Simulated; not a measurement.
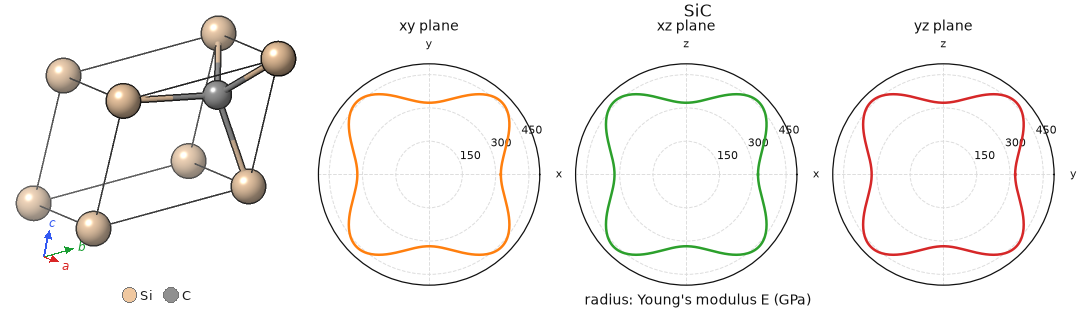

The figure shows the Young's modulus as a function of direction in the xy, xz and yz planes for SiC, space group F-43m (No. 216). The cell is drawn beside the plot.

The given structure:
```xyz
2
Lattice="0.0000 2.1799 2.1799 2.1799 0.0000 2.1799 2.1799 2.1799 0.0000" Properties=species:S:1:pos:R:3 pbc="T T T"
Si    0.0000    0.0000    0.0000
C     3.2698    3.2698    3.2698
```

Calculation: elastic stress-strain coefficients at zero temperature from small strains of the given cell, Voigt order xx yy zz yz xz xy, Cartesian axes of the cell vectors; plane waves with PAW datasets, Γ-centred k mesh. Level: PBE, no spin polarisation.

wave cutoff 420 eV; k mesh 12×12×12; occupations fixed; ions relaxed; strain amplitude 0.002.

This calculation gives: bulk modulus 224.3 GPa, shear modulus 188.9 GPa, least Young's modulus over all directions 323.3 GPa and largest 538.7 GPa.

Now the cell is compressed by 2.1 % in volume, to 10.14 Å³/atom. What happens?

The bulk modulus rises from 224.3 to 243.3 GPa (+8.5 %), the shear modulus rises from 188.9 to 193.0 GPa (+2.2 %), the least Young's modulus over all directions hardly changes (323.3 and 327.8 GPa) and the largest rises from 538.7 to 564.4 GPa (+4.8 %). The shift of the bulk modulus amounts to a pressure derivative K′ = −d ln K/d ln V of 3.80.

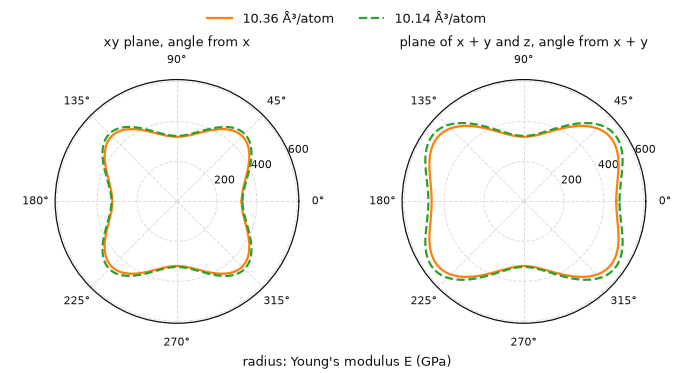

The two results together.

Of two timed runs behind this (PBE elastic-constant; inputs of 2 atoms), the shorter took 39 s of wall time and the longer 40 s, on one thread of Intel Xeon Platinum 8488C (Sapphire Rapids). Launch command: `dft run input.yaml --threads 1 --pin off --max-ram 3072MiB --backend cpu --events-out ev --progress --plain --runs-dir out`. The hosts were shared with other jobs. The program was a development build.
